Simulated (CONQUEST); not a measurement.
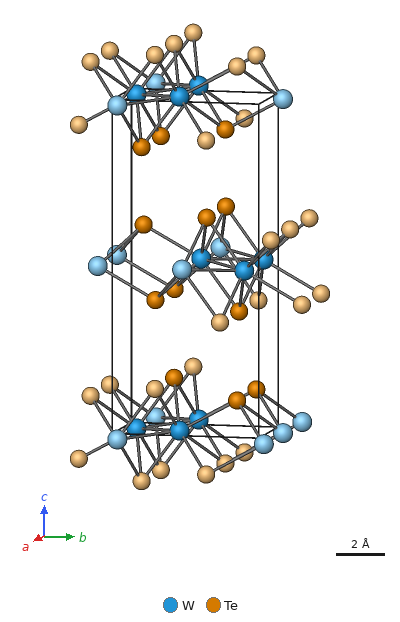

*The input geometry (ball-and-stick view of the cell of the calculation, seen slightly off an axis; neighbours outside the cell are drawn fainter).*

Near neighbours in the crystal (not all of them lie inside the picture): W has 6 Te at 2.73 to 2.84 Å and 2 W at 2.88 Å; Te has 3 W at 2.73 to 2.84 Å.

WTe2: single-point calculation at one volume of an equation of state

WTe2 (Pmn2₁, 12 atoms in the cell), computed with Kohn-Sham DFT of a periodic cell, LDA, PseudoDojo NC LDA, no spin polarisation (CONQUEST 1.3).

The structure derives from an entry of the Crystallography Open Database. It belongs to a series of runs on one base structure; here: volume scaled by 1.02.

Log:
```
Simulation cell dimensions:     6.6502 a0 x    11.9499 a0 x    26.7645 a0

      Atomic coordinates (a0)
         Atom         X         Y         Z  Species
            1    0.0000   10.7609   13.3823        1
            2    3.3251    1.1890    0.0000        1
            3    3.3251    6.4697   13.7811        1
            4    0.0000    5.4802    0.3988        1
            5    3.3251    9.5623    9.6352        2
            6    0.0000    2.3876   23.0175        2
            7    0.0000   10.1777    2.9628        2
            8    3.3251    1.7722   16.3451        2
            9    3.3251    4.2530    4.1512        2
           10    0.0000    7.6969   17.5334        2
           11    0.0000    3.5145   10.7995        2
           12    3.3251    8.4354   24.1818        2

         Monkhorst-Pack mesh:   4 x   3 x   1 gamma-centred
        This calculation includes non-local pseudopotentials,
         with a maximum core radius of      7.87260436

    Job title: Te2W
    Job to be run: static calculation

    Ground state search:
      Support functions represented with PAO basis
      1:1 PAO to SF mapping
      Non-spin-polarised electrons
      Solving for the K matrix using diagonalisation
      Using Fermi-Dirac smearing

    Integration grid size:     36 x   60 x  144

    Integration grid spacing:  0.185 a0 x 0.199 a0 x 0.186 a0

    Number of species:  2
    --------------------------------------------------------
    |   #  mass (au)  Charge (e)  SF Rad (a0)  NSF  Label  |
    --------------------------------------------------------
    |   1    183.850      14.000        8.166   19  W      |
    |   2    127.600      16.000        7.170   18  Te     |
    --------------------------------------------------------
          SCF tolerance:                 0.00000100
          SCF iterations:               100

    LibXC version:  6. 2. 2
    Using the LDA functional Slater exchange
    Using the LDA functional Perdew & Wang

           radial cut-off to be used is taken to be max PAO cut-off radius for this species:    7.872604

           greatest ang. mom. for making density from PAOs:  2

           radial cut-off to be used is taken to be max PAO cut-off radius for this species:    6.869827

           greatest ang. mom. for making density from PAOs:  2
    Minimum blocs/proc is     4860. Maximum blocs/proc is     4860
    set_atom_dens: In set_atomic_density, electrons :     184.000000000000
 matrix_size & matrix_size_padH =          220         220

    Screened ion int: energy:    -838.069987093965 Ha

    new_SC_potl: Starting.  Tolerance:  0.10000E-05

    PulayMixSC: Starting Pulay mixing, A_up =  0.300 A_dn =  0.300
    PulayMixSC: Spin non-polarised calculation.
    PulayMixSC: with Kerker preconditioning, q0 =  0.300
          Harris-Foulkes Energy            :     -1140.697254961306044 Ha
          GroundState Energy (E-(1/2)TS)   :     -1140.697773014305312 Ha
          Free Energy (E-TS)               :     -1140.698291067304581 Ha
          DFT Total Energy                 :     -1140.484143735794987 Ha
          Total number of electrons        :       184.000000000006736
    PulayMixSC: Pulay iteration     1 residual:              0.77172E-03
          Harris-Foulkes Energy            :     -1140.681777694825996 Ha
          GroundState Energy (E-(1/2)TS)   :     -1140.682287668274967 Ha
          Free Energy (E-TS)               :     -1140.682797641723710 Ha
          DFT Total Energy                 :     -1140.538313434389238 Ha
          Total number of electrons        :       184.000061108872217
    PulayMixSC: Pulay iteration     2 residual:              0.63136E-03
          Harris-Foulkes Energy            :     -1140.649619023160312 Ha
          GroundState Energy (E-(1/2)TS)   :     -1140.650143043234721 Ha
          Free Energy (E-TS)               :     -1140.650667063308902 Ha
          DFT Total Energy                 :     -1140.632055811170176 Ha
          Total number of electrons        :       184.000250344385904
    PulayMixSC: Pulay iteration     3 residual:              0.25353E-03
          Harris-Foulkes Energy            :     -1140.643483997652766 Ha
          GroundState Energy (E-(1/2)TS)   :     -1140.644011421963569 Ha
          Free Energy (E-TS)               :     -1140.644538846274600 Ha
          DFT Total Energy                 :     -1140.635226661700017 Ha
          Total number of electrons        :       184.000206933565380
    PulayMixSC: Pulay iteration     4 residual:              0.97514E-04
          Harris-Foulkes Energy            :     -1140.642397977153678 Ha
          GroundState Energy (E-(1/2)TS)   :     -1140.642924592847748 Ha
          Free Energy (E-TS)               :     -1140.643451208542047 Ha
          DFT Total Energy                 :     -1140.637743634696790 Ha
          Total number of electrons        :       184.000195428543179
    PulayMixSC: Pulay iteration     5 residual:              0.69834E-04
          Harris-Foulkes Energy            :     -1140.641645889317715 Ha
          GroundState Energy (E-(1/2)TS)   :     -1140.642167950478324 Ha
          Free Energy (E-TS)               :     -1140.642690011638933 Ha
          DFT Total Energy                 :     -1140.640702839330743 Ha
          Total number of electrons        :       184.000193799702203
    PulayMixSC: Pulay iteration     6 residual:              0.36842E-04
          Harris-Foulkes Energy            :     -1140.641391607655351 Ha
          GroundState Energy (E-(1/2)TS)   :     -1140.641911508765588 Ha
          Free Energy (E-TS)               :     -1140.642431409875826 Ha
          DFT Total Energy                 :     -1140.641260502175555 Ha
          Total number of electrons        :       184.000208970261184
    PulayMixSC: Pulay iteration     7 residual:              0.15697E-04
          Harris-Foulkes Energy            :     -1140.641383148582918 Ha
          GroundState Energy (E-(1/2)TS)   :     -1140.641902859691982 Ha
          Free Energy (E-TS)               :     -1140.642422570801045 Ha
          DFT Total Energy                 :     -1140.641280205956036 Ha
          Total number of electrons        :       184.000206635140330
    PulayMixSC: Pulay iteration     8 residual:              0.13874E-04
          Harris-Foulkes Energy            :     -1140.641355411156383 Ha
          GroundState Energy (E-(1/2)TS)   :     -1140.641874357092320 Ha
          Free Energy (E-TS)               :     -1140.642393303028030 Ha
          DFT Total Energy                 :     -1140.641341113186172 Ha
          Total number of electrons        :       184.000193603719168
    PulayMixSC: Pulay iteration     9 residual:              0.56582E-05
          Harris-Foulkes Energy            :     -1140.641354416337663 Ha
          GroundState Energy (E-(1/2)TS)   :     -1140.641873260541388 Ha
          Free Energy (E-TS)               :     -1140.642392104745113 Ha
          DFT Total Energy                 :     -1140.641344096532521 Ha
          Total number of electrons        :       184.000195391193216
    PulayMixSC: Pulay iteration    10 residual:              0.49280E-05
          Harris-Foulkes Energy            :     -1140.641352300223389 Ha
          GroundState Energy (E-(1/2)TS)   :     -1140.641870629397545 Ha
          Free Energy (E-TS)               :     -1140.642388958571928 Ha
          DFT Total Energy                 :     -1140.641350445374883 Ha
          Total number of electrons        :       184.000205288443027
    PulayMixSC: Pulay iteration    11 residual:              0.22801E-05
          Harris-Foulkes Energy            :     -1140.641352229334416 Ha
          GroundState Energy (E-(1/2)TS)   :     -1140.641870468251909 Ha
          Free Energy (E-TS)               :     -1140.642388707169403 Ha
          DFT Total Energy                 :     -1140.641351897310187 Ha
          Total number of electrons        :       184.000198501229278
    PulayMixSC: Pulay iteration    12 residual:              0.94924E-06
    PulayMixSC: Reached SCF tolerance of  0.94924E-06 after     12 iterations
      | Number of electrons      =       184.000199
      |* band energy as 2Tr[K.H] =      -210.650675985168846 Ha
      |  screened ion-ion energy =      -838.069987093964869 Ha
      |  Ha correction           =         2.069286853961971 Ha
      |  XC correction           =       -93.989914924024148 Ha
      | GS Energy as E-(1/2)TS   =     -1140.641870468251909 Ha
      | Free Energy as E-TS      =     -1140.642388707169403 Ha
      |* Harris-Foulkes energy   =     -1140.641352229334416 Ha
      |* DFT total energy        =     -1140.641351897310187 Ha
      |  estimated accuracy      =        -0.000000332024229 Ha

    force: Forces on atoms (Ha/a0)
    force:  Atom   X              Y              Z
    force:     1  -0.0000000000  -0.0047080948  -0.0000230550
    force:     2   0.0000000000   0.0047080948  -0.0000230550
    force:     3   0.0000000000   0.0057635186  -0.0000587326
    force:     4   0.0000000000  -0.0057635186  -0.0000587326
    force:     5   0.0000000000  -0.0003476578   0.0012779879
    force:     6   0.0000000000   0.0003476578   0.0012779879
    force:     7  -0.0000000000   0.0009604821  -0.0016518118
    force:     8   0.0000000000  -0.0009604821  -0.0016518118
    force:     9   0.0000000000   0.0003919766  -0.0020058063
    force:    10   0.0000000000  -0.0003919766  -0.0020058063
    force:    11   0.0000000000   0.0008490385   0.0028090396
    force:    12   0.0000000000  -0.0008490385   0.0028090396

    force: Maximum force :        0.00576352(Ha/a0) on atom         4 in y direction
    force: Force Residual:        0.00350195 Ha/a0
    force: Total stress:          3.43224055     0.00000000     0.00000000 GPa
                             0.00000000     3.68101315    -0.00000000
                             0.00000000    -0.00000000     1.72949925
    force: Average pressure:     -2.94758432 GPa

    force: Finished force
    get_E_and_F: Change in energy during last step of electronic optimisation:  0.70889E-07

    BIBLIOGRAPHY: Please consider citing the following references in the conquest.bib file

    CONQUEST:         Bowler2002pt, Miyazaki2004, Nakata2020
    Basis:            Bowler2019
    DM:               Bowler:2006xr
    Pseudopotentials: Hamann2013, Bowler2019
    XC references from LibXC:
      P. A. M. Dirac.,  Math. Proc. Cambridge Philos. Soc. 26, 376 (1930)
```

File coords.dat:
```
    6.6502353467     0.0000000000     0.0000000000
    0.0000000000    11.9498794189     0.0000000000
    0.0000000000     0.0000000000    26.7645341328
12
  0.0000000000   0.9005000000   0.5000000000 1 T T T
  0.5000000000   0.0995000000   0.0000000000 1 T T T
  0.5000000000   0.5414000000   0.5149000000 1 T T T
  0.0000000000   0.4586000000   0.0149000000 1 T T T
  0.5000000000   0.8002000000   0.3600000000 2 T T T
  0.0000000000   0.1998000000   0.8600000000 2 T T T
  0.0000000000   0.8517000000   0.1107000000 2 T T T
  0.5000000000   0.1483000000   0.6107000000 2 T T T
  0.5000000000   0.3559000000   0.1551000000 2 T T T
  0.0000000000   0.6441000000   0.6551000000 2 T T T
  0.0000000000   0.2941000000   0.4035000000 2 T T T
  0.5000000000   0.7059000000   0.9035000000 2 T T T
```

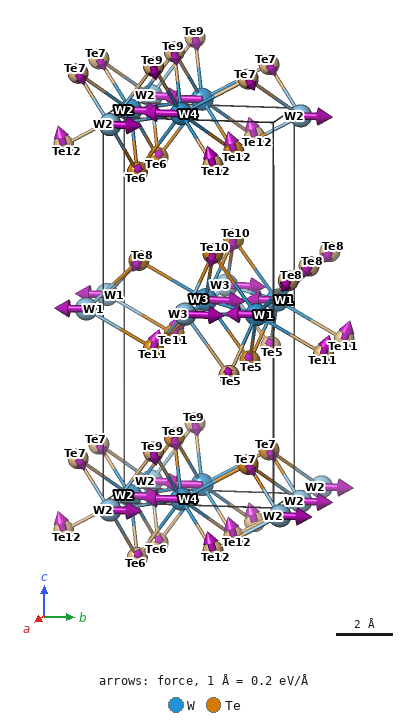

*Forces on the atoms as pink arrows (ball-and-stick view of the cell of the calculation, seen slightly off an axis; neighbours outside the cell are drawn fainter; atoms are numbered from 1 in the order of the input).*

The largest act on W3, W4 (0.30 eV/Å); W1, W2 (0.24 eV/Å); Te11, Te12 (0.15 eV/Å); Te9, Te10 (0.11 eV/Å), among others. The geometry is not a stationary point of this energy.

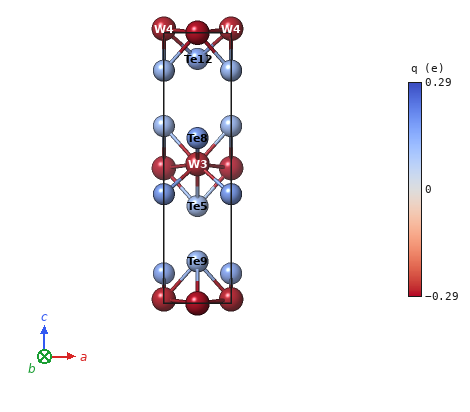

*Mulliken charges, as the colour of each atom (ball-and-stick view of the cell of the calculation, along the b axis; atoms are numbered from 1 in the order of the input).*

By element: W −0.28 and Te +0.11 to +0.17 e.

This output came from the following input.

The input:
```
IO.Title Te2W
IO.Coordinates coords.dat
IO.FractionalAtomicCoords T
IO.Iprint 2
IO.Iprint_init 1
General.NumberOfSpecies 2
General.PseudopotentialType hamann
AtomMove.TypeOfRun static
AtomMove.FullStress T
Grid.PointsAlongX 36
Grid.PointsAlongY 60
Grid.PointsAlongZ 144
DM.SolutionMethod diagon
Diag.MPMesh T
Diag.GammaCentred T
Diag.MPMeshX 4
Diag.MPMeshY 3
Diag.MPMeshZ 1
Diag.kT 0.00183747
minE.SCTolerance 1e-6
SC.MaxIters 100
IO.AtomChargeOutput T
SC.KerkerPreCondition T
SC.KerkerFactor 0.3
SC.LinearMixingFactor 0.3
%block ChemicalSpeciesLabel
1 183.850 W
2 127.600 Te
%endblock
```

Command:
```bash
Conquest
```

Summary:

```json
{"quantity": "outcome", "value": "converged"}
{"quantity": "space group (tolerance 0.01 Å)", "value": "Pmn2₁ (31)"}
{"quantity": "electrons treated", "value": "184"}
{"quantity": "free energy", "value": "−31038.4606 eV"}
{"quantity": "Fermi energy", "value": "−4.969 eV"}
{"quantity": "gap on the k-point mesh", "value": "none (metallic)"}
{"quantity": "pressure", "value": "−2.95 GPa"}
{"quantity": "largest force (length of the vector)", "value": "0.296 eV/Å"}
{"quantity": "hardware", "value": "1 thread of AMD EPYC (Zen 3), 176 GiB of memory available, shared host"}
{"quantity": "wall time", "value": "2.7 min"}
{"quantity": "peak memory", "value": "2.2 GiB"}
```

Notes:

Spin–orbit coupling is left out, which matters for W.
